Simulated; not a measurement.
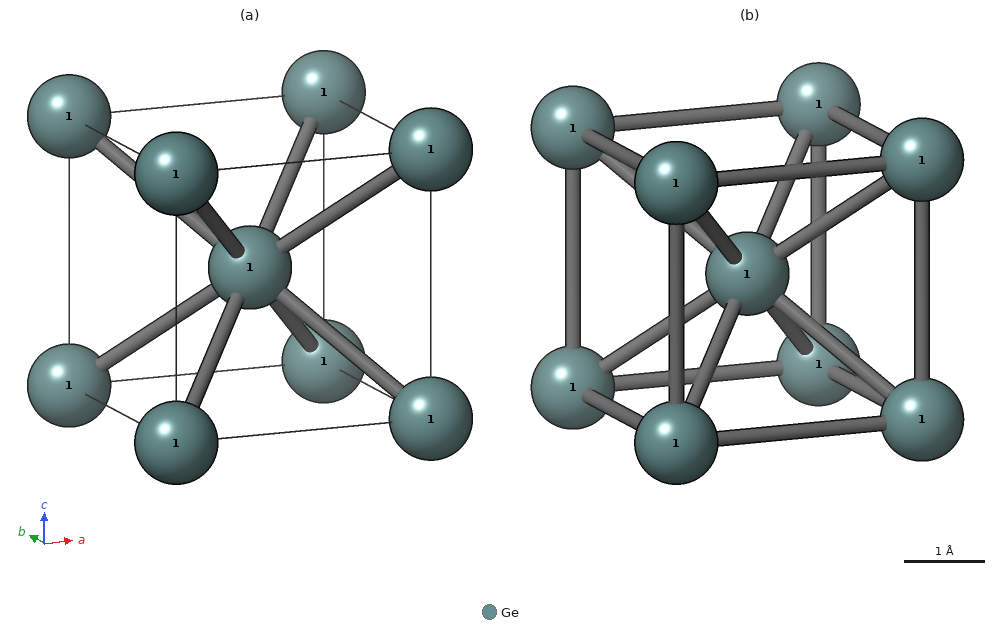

Left: a symmetric starting cell of Ge (made from another compound by putting Ge in place of Sn). Right: the same structure after one change, at the same scale. A ball-and-stick model of the conventional cell (2 times the calculation's cell), seen slightly off an axis. Lengths and directions refer to the drawn axes.

Level of theory: DFT PBE, scalar-relativistic, plane waves, PAW. (plane-wave cutoff 420 eV; k-point mesh 18 × 18 × 18; occupations gaussian; smearing width 0.1 eV; no spin polarisation)

Question: What was changed?

Answer: All lengths are scaled by −3.5 % (volume −10.1 %), the atoms keeping their fractional coordinates. No relaxation follows. The starting cell wasn't computed here and needn't be at equilibrium, so the pressure needn't be due to the change alone.

Question: What does the change do?

Answer: The pressure is 1.5 GPa (not all of it need come from the change, since the unchanged cell can be under pressure at this level too). All forces vanish by symmetry. Among the bonded contacts that change: Ge–Ge 3.479 → 3.357 Å, Ge–Ge 3.012 → 2.907 Å. The space group stays Im-3m (No. 229).

Time and hardware: the PBE single point behind this took 5.9 s of wall time on one thread (processor not recorded). The command was `dft run input.yaml --threads 1 --pin off --max-ram 1331MiB --backend cpu --events-out ev --progress --plain --runs-dir out`. The program was a development build.
